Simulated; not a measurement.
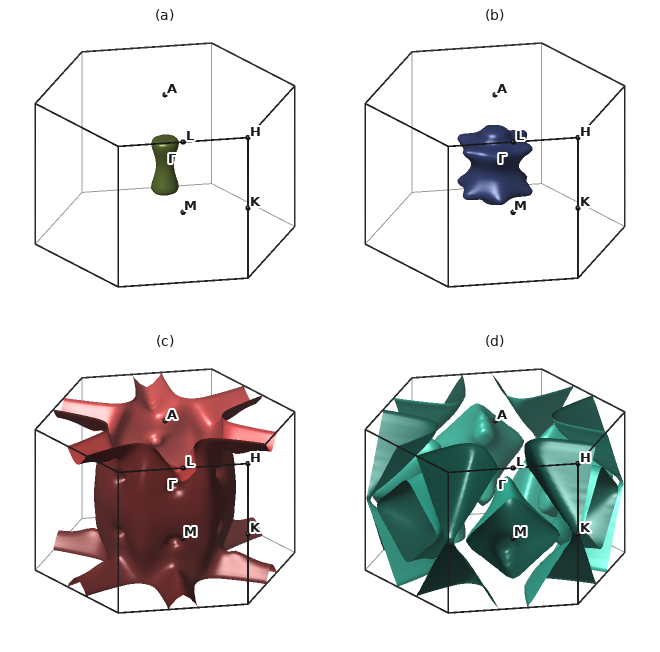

A computed Fermi surface in the first Brillouin zone. Each panel holds one band. The brighter face of a sheet looks towards empty states.

**Which lattice has this zone with these labels?**

Hexagonal.

**What do the sheets look like?**

Panel (a): one hole pocket centred at Γ (0.35 % of the zone).
Panel (b): one hole pocket centred at Γ (2.6 % of the zone).
Panel (c): a sheet that is open in all directions, neither an electron nor a hole pocket (the band is filled at K, H and M and empty at Γ, A and L).
Panel (d): three electron pockets centred at M (each 4.9 % of the zone) and two open electron tubes parallel to Γ–A.
A pocket cut by a face of the zone is counted once with the part on the opposite face.

The surface was computed for BiPt (space group P6_3/mmc, No. 194); other compounds with the same structure and electron count can look alike.

All numbers here come from DFT PBE, scalar-relativistic, plane waves, PAW; levels and slopes on a dense k mesh at the converged density. No spin polarisation. Mesh 30×30×20, interpolated with the band slopes. Unrelaxed database geometry (residual pressure 8 GPa).

Spin-orbit coupling is left out; with Bi and Pt it can split, shift or remove sheets. Necks and pockets thinner than about two mesh steps aren't resolved, so separate pockets may in truth be joined.

The run behind this (4 atoms in its input) took 2.7 min on one thread of Intel Xeon Platinum 8259CL (Skylake/Cascade Lake), with a peak memory of 1.7 GiB. Launch command: `dft run input.yaml --threads 1 --pin off --max-ram 3072MiB --backend cpu --events-out ev --progress --plain --runs-dir out`. The host was shared with other jobs. The program was a development build.
